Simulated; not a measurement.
## CaCl2: an electron-density study

Space group Pnnm.

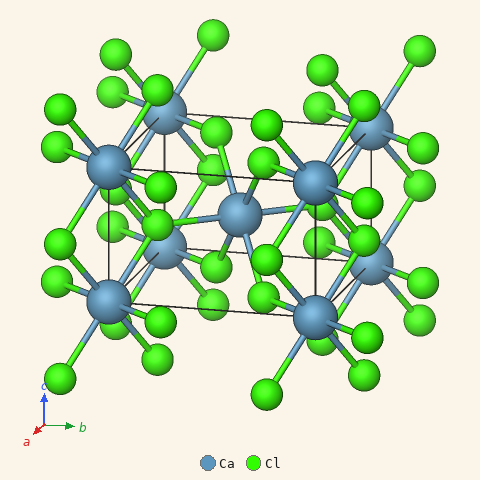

The conventional cell.

Input file:

```
crystal:
  lattice:
    - [6.24, 0.0, 0.0]
    - [0.0, 6.43, 0.0]
    - [0.0, 0.0, 4.2]
  atoms:
    - { symbol: Ca, position: [0.0, 0.0, 0.0] }
    - { symbol: Ca, position: [0.5, 0.5, 0.5] }
    - { symbol: Cl, position: [0.275, 0.325, 0.0] }
    - { symbol: Cl, position: [0.725, 0.675, 0.0] }
    - { symbol: Cl, position: [0.775, 0.175, 0.5] }
    - { symbol: Cl, position: [0.225, 0.825, 0.5] }
basis:
  ecutwfc: 420
  fft_grid_basis: typed
kpoints:
  mp_grid: { grid: [4, 4, 6] }
hamiltonian:
  xc: pbe
  pseudopotentials: { kind: paw }
scf:
  occupations: { method: gaussian, width: 0.05 }
output:
  forces: true
  stress: true
  eigenvalues: true
  bader: true
  write_density: true
  volumetric_format: npy
  elf: true
```

Run with:

```sh
dft run input.yaml --threads 2 --pin off --max-ram 4096MiB --backend cpu --events-out ev --progress --plain --runs-dir out
```

The picture shows the conventional cell (a = 6.24 Å, b = 6.43 Å, c = 4.20 Å, α = 90.00°, β = 90.00°, γ = 90.00°).

Method: DFT PBE, scalar-relativistic, plane waves, PAW.

Core electrons are frozen (PAW), so the maps are meaningful between the atoms, not at the nuclei.

Part 1: Bonding charge

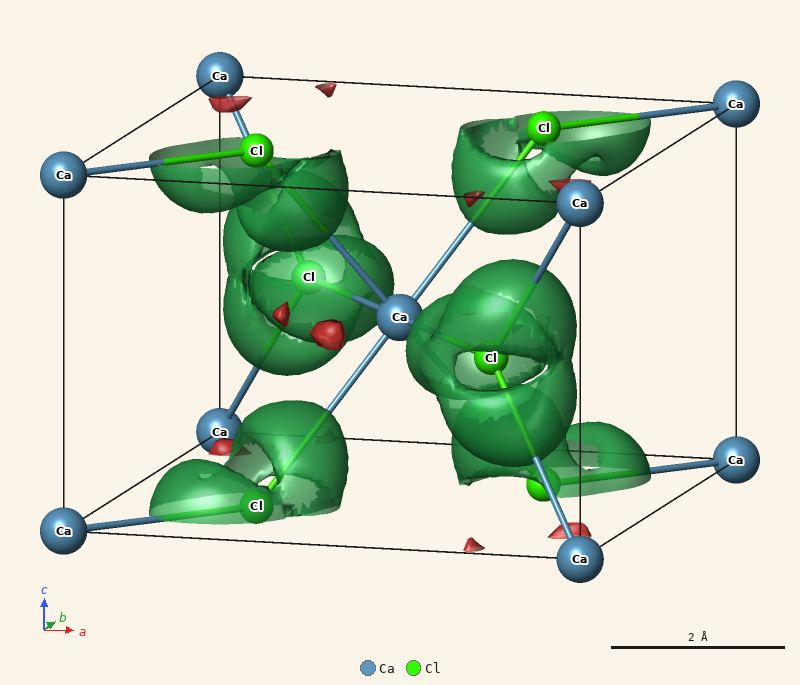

Density of the crystal less the sum of free-atom densities: green surfaces at +0.03 and red ones at −0.03 e/Å³, in the conventional cell seen slightly off an axis (the regions close to the nuclei are left out). Cores are masked to 1.0 Å (Ca) and 0.7 Å (Cl).

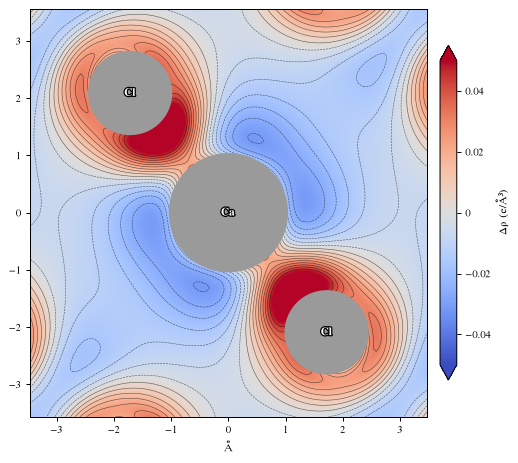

The same field as a map on the (001) plane of the conventional cell, with grey discs over the atomic cores.

> What does the deformation density say about the bonding?

Ca–Cl (2.70 Å): Δρ is +0.04 e/Å³ at the midpoint.
- Over the whole cell, outside the masked cores, the largest gain, 0.08 e/Å³, lies 0.9 Å from a chlorine nucleus, and the largest loss, 0.03 e/Å³, lies 1.4 Å from a calcium nucleus.
- The rearranged charge, half the integral of |Δρ|, is about 0.21 e an atom.
- Bader charges: Ca +1.58 and Cl −0.79 e.

Part 2: Change of volume

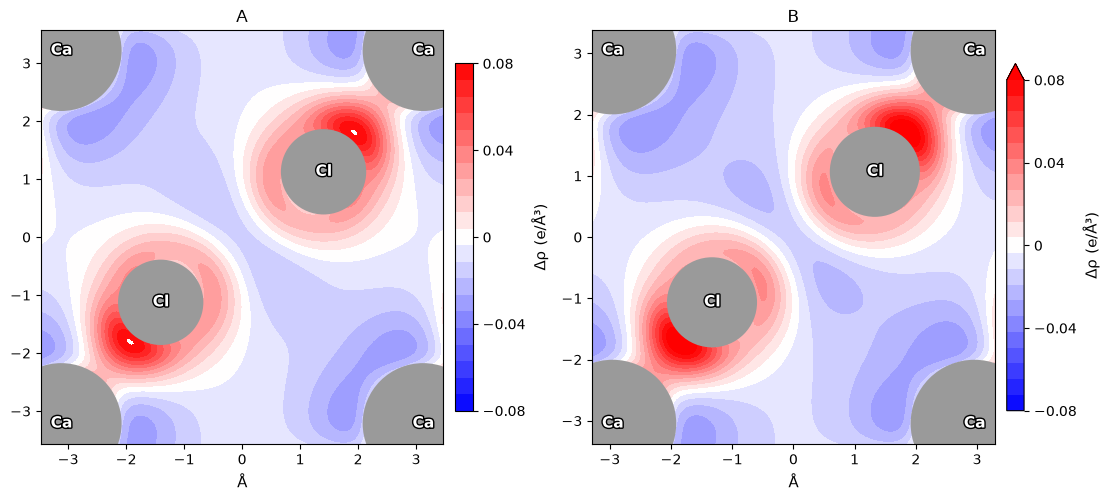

CaCl2: deformation density on the (001) plane of the conventional cell at two volumes, with the same fractional coordinates and one colour scale. Grey discs cover the cores.

> Which panel is the larger cell, by how much, and what changes?

A is the larger cell: B has 85 % of the volume of A. From A to B, Ca–Cl goes from 2.70 to 2.56 Å, and Δρ at its midpoint from +0.04 to +0.05 e/Å³. The pressure is 0.8 GPa in A and 9.4 GPa in B. Bader charges in A: Ca +1.58 and Cl −0.79 e; in B: Ca +1.52 and Cl −0.76 e. The rearranged charge is 0.21 e an atom in A and 0.20 e in B.

Part 3: Doping

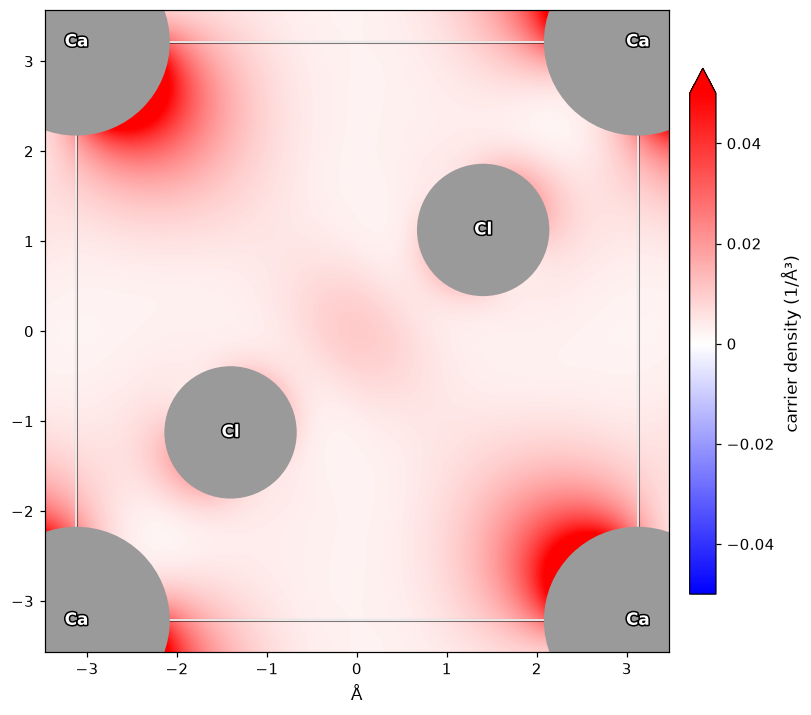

Where the extra electron sits when 0.1 electron is added to the 6-atom cell of the calculation (uniform compensating background, atoms fixed); the change of density for each carrier, counted positive where the carrier is: a map on the (001) plane of the conventional cell, with grey discs over the atomic cores. Cores are masked to 1.0 Å (Ca) and 0.7 Å (Cl).

> On which atoms does the carrier sit?

Summed over atomic cells sized by the Bader volumes, the added electron divides as Cl about 65 % and Ca about 35 %; the most favoured element is Ca, which fills 15 % of the volume.
- Over the whole cell, outside the cores, it is densest at the edge of the masked core of Ca.
- The counter-flow of charge adds up to under 0.1 e for each carrier.
- These are shares of the net change, screening included; the states that take the carrier can be more concentrated.

Part 4: Putting it together

Charge passes from Ca (Pauling electronegativity 1.00) to Cl (3.16), the direction that the scale predicts; the Bader charges fall short of whole formal charges, as they usually do. The two pressures give a mean stiffness −ΔP/Δln V of about 53 GPa over this range, with the atoms held at their fractional positions.

Timing: 3 timed runs behind this (inputs of 6 atoms) took 36 to 38 s of wall time each, on 2 threads of Arm Neoverse N1. The hosts were shared, and the program was a development build.
